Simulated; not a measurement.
# AlNi₃: what the fields show

The calculation's input:

```
crystal:
  lattice:
    - [5.010076061, 0.0, 0.0]
    - [-2.5050380305, 4.3388531437, 0.0]
    - [0.0, 0.0, 4.0407723885]
  atoms:
    - { symbol: Al, position: [0.6666666667, 0.3333333333, 0.25] }
    - { symbol: Al, position: [0.3333333333, 0.6666666667, 0.75] }
    - { symbol: Ni, position: [0.3286707132, 0.1643353566, 0.75], spin: -0.36 }
    - { symbol: Ni, position: [0.8356646434, 0.1643353566, 0.75], spin: -0.36 }
    - { symbol: Ni, position: [0.8356646434, 0.6713292868, 0.75], spin: -0.36 }
    - { symbol: Ni, position: [0.6713292868, 0.8356646434, 0.25], spin: -0.36 }
    - { symbol: Ni, position: [0.1643353566, 0.8356646434, 0.25], spin: -0.36 }
    - { symbol: Ni, position: [0.1643353566, 0.3286707132, 0.25], spin: -0.36 }
basis:
  ecutwfc: 500
kpoints:
  mp_grid: { grid: [12, 12, 8] }
hamiltonian:
  xc: r2scan
scf:
  occupations: { method: gaussian, width: 0.15 }
output:
  forces: true
  stress: true
  eigenvalues: true
  populations: true
  write_density: true
  write_potential: true
  elf: true
  volumetric_format: npy
magnetization:
  spin_polarized: true
```

Command:

```sh
dft run input.yaml --threads 2 --pin off --max-ram 5120MiB --backend cpu --events-out ev --progress --plain --runs-dir out
```

Below, planes, directions and counts refer to the conventional cell (a = 5.01 Å, b = 5.01 Å, c = 4.04 Å, α = 90.00°, β = 90.00°, γ = 120.00°).

Space group P6₃/mmc; a cell that goes back to a database of computed crystals (as listed there, or changed since), not necessarily the ambient phase; spin-polarised.

These are results of an electronic-structure code, DFT r2SCAN, scalar-relativistic, plane waves, PAW, not measurements.

In a PAW calculation such maps are meaningful between the atoms, not at the nuclei.

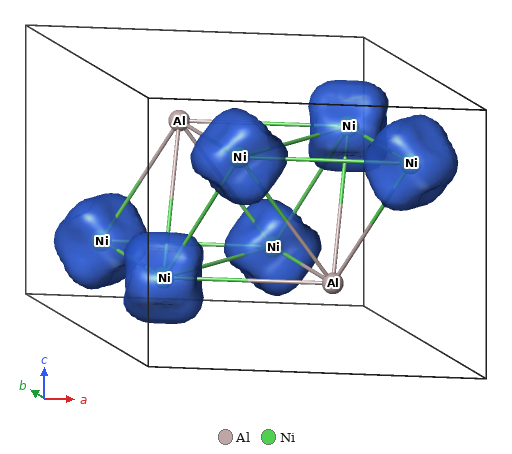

Figure 1. Isosurface of the spin density (up minus down) at −0.06 e/Å³ (blue), seen slightly off an axis. Sticks mark near contacts.

Where is the spin, and how is it ordered?

Answer. The largest spin moments sit on Ni: −0.3 μB (×6) in one cell of 8 atoms: parallel main moments (a ferromagnetic arrangement) in this solution. The cell of the calculation (8 atoms) carries 1.6 μB of net spin moment.

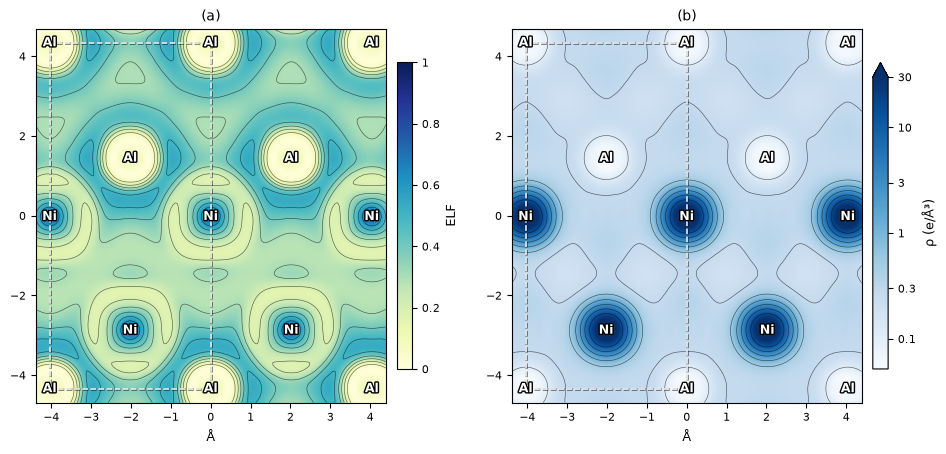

Figure 2. (a) electron localisation function; (b) valence electron density on the (110) plane of the conventional cell.

Describe what can be read from this map.

Answer. The section cuts through Al and Ni sites.
Al–Ni (2.50 Å): ρ at the midpoint is about 0.3 e/Å³; the ELF is about 0.40 at the midpoint.
Between the atoms the lowest density in this plane is 0.18 e/Å³.
The features right at Ni lie inside the PAW spheres, where the map follows smoothed inner orbitals and isn't to be read closely.

Does the calculation make it a metal, or give it a gap?

Answer. It is metallic or semimetallic at this level of theory: no gap opens.

The r2SCAN single point behind this (8 atoms in its input) took 2.6 min on 2 threads of Arm Neoverse V2, with a peak memory of 1.3 GiB. The host was shared, and the program was a development build.
